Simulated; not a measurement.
Take the following structure.

```
Al Ni
1.0
     2.86217    0.00000    0.00000
     0.00000    2.86217    0.00000
     0.00000    0.00000    5.72433
Al Ni
2 2
Direct
  0.51119 0.49514 0.23488
  0.53825 0.42074 0.74017
  0.00000 0.00000 0.00000
  0.04944 0.91588 0.47505
```

Q: Work out the structure from the coordinates.

A: The compound is AlNi. Apart from translations it has no symmetry (space group P1). It is a distorted form of a primitive cubic structure, space group Pm-3m (No. 221) within 0.60 Å: caesium chloride (CsCl, B2) type. Atoms per cell: 4 (2 Al, 2 Ni).

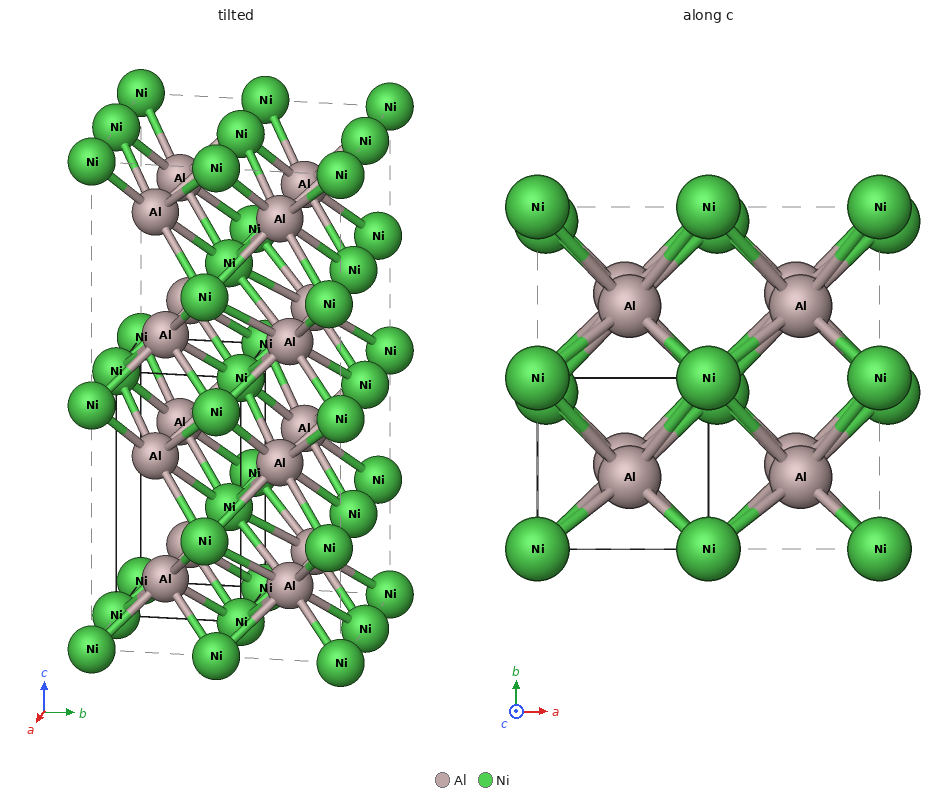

We look at a ball-and-stick model of the crystal slightly off an axis and along the c axis. The unit cell (solid box) is repeated to 2×2×2 cells.

The model was built from a structure as deposited in the Crystallography Open Database. The cell was then strained or its atoms displaced on purpose. It was the input of a calculation with the program.

At this level of theory the run's own cell isn't at rest (force components up to 1.0 eV/Å), so its distances can differ from those at equilibrium, the more so the softer the solid.

Cost: the PBEsol single point behind this (4 atoms in its input) took 60 s on one thread of Intel Xeon Platinum 8259CL (Skylake/Cascade Lake), with a peak memory of 0.76 GiB. Launch command: `dft run input.yaml --threads 1 --pin off --max-ram 2560MiB --backend cpu --events-out ev --progress --plain --runs-dir out`. The host was shared with other jobs. The program was a development build.
